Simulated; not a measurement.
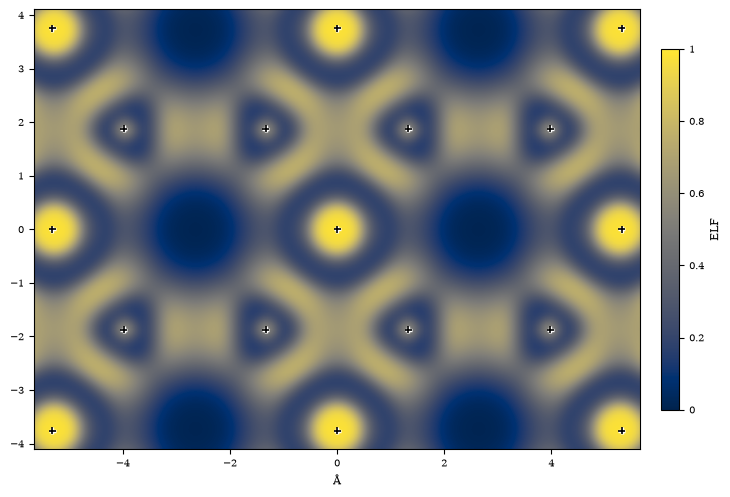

The ELF on a plane through atoms (crosses mark nuclei in the plane).

The calculation used DFT PBEsol, scalar-relativistic, plane waves, PAW.

Candidates:
A. Si2Ni3 (slab), a = 3.87 Å, b = 6.26 Å, c = 23.00 Å, α = 90.00°, β = 90.00°, γ = 108.01°. Relaxed with some atoms or directions held in place (force components of up to 1.0 eV/Å remain); computed without spin polarisation.
B. CoSi2, a = 5.31 Å, b = 5.31 Å, c = 5.31 Å, α = 90.00°, β = 90.00°, γ = 90.00°. Space group Fm-3m; computed without spin polarisation.
C. Si6Ni9F (slab), a = 3.87 Å, b = 6.26 Å, c = 25.00 Å, α = 90.00°, β = 90.00°, γ = 108.01°. Relaxed with some atoms or directions held in place (force components of up to 1.0 eV/Å remain); computed without spin polarisation.

Q: Which candidate gave the map?

A: Candidate B: CoSi2 on the (110) plane of the conventional cell, which holds Co and Si. Co–Si (2.30 Å): the ELF peaks at about 0.75 in the valence shell of Si, 0.9 Å from its nucleus, and is about 0.50 at the midpoint.

Wall-clock times: PBEsol cell relaxation (3 atoms), 44 s on one thread of AMD EPYC 7R43 (Zen 3); PBEsol relaxation (2 runs, 15 to 16 atoms), 4.1 to 4.5 min each on 4 threads of Intel Xeon Platinum 8488C (Sapphire Rapids). The times give a sense of scale, and aren't a controlled comparison. The hosts were shared, and the program was a development build.
